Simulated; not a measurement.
System: BaHg.

```
Ba Hg
1.0
     4.17876    0.00000    0.00000
     0.00000    4.17876    0.00000
     0.00000    0.00000    4.38770
Ba Hg
1 1
Direct
  0.00000 0.00000 0.00000
  0.50000 0.50000 0.50000
```

Space group P4/mmm; a structure from a database of computed crystals, not necessarily the ambient phase; changed on purpose from its base cell (strain +0.000 along x and y, +0.050 along z, atoms carried along).

Method: DFT r2SCAN, scalar-relativistic, plane waves, PAW.

What can the converged valence pseudo-density and electron localisation function tell about the bonding?

Ba–Hg (3.68 Å): ρ is about 0.08 e/Å³ halfway; the ELF is about 0.10 at the midpoint; no localised pair shows between them.

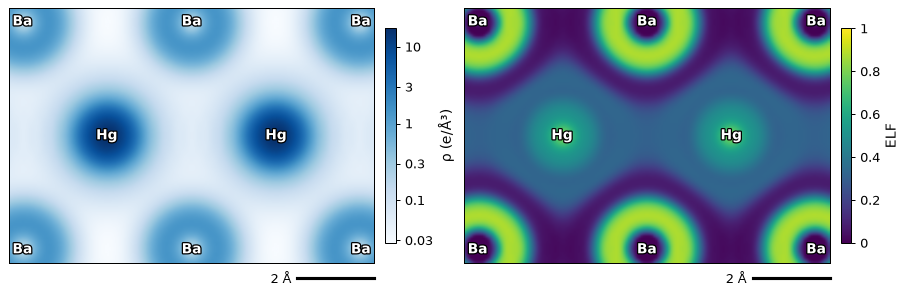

Computed valence pseudo-density and electron localisation function on the (110) plane of the conventional cell, in this order. 

The density is the valence pseudo-density of a PAW calculation; it isn't the true density close to the nuclei.

The r2SCAN single point behind this (2 atoms in its input) took 19 s on one thread (processor not recorded). The command was `dft run input.yaml --threads 1 --pin off --max-ram 1228MiB --backend cpu --events-out ev --progress --plain --runs-dir out`. The program was a development build.
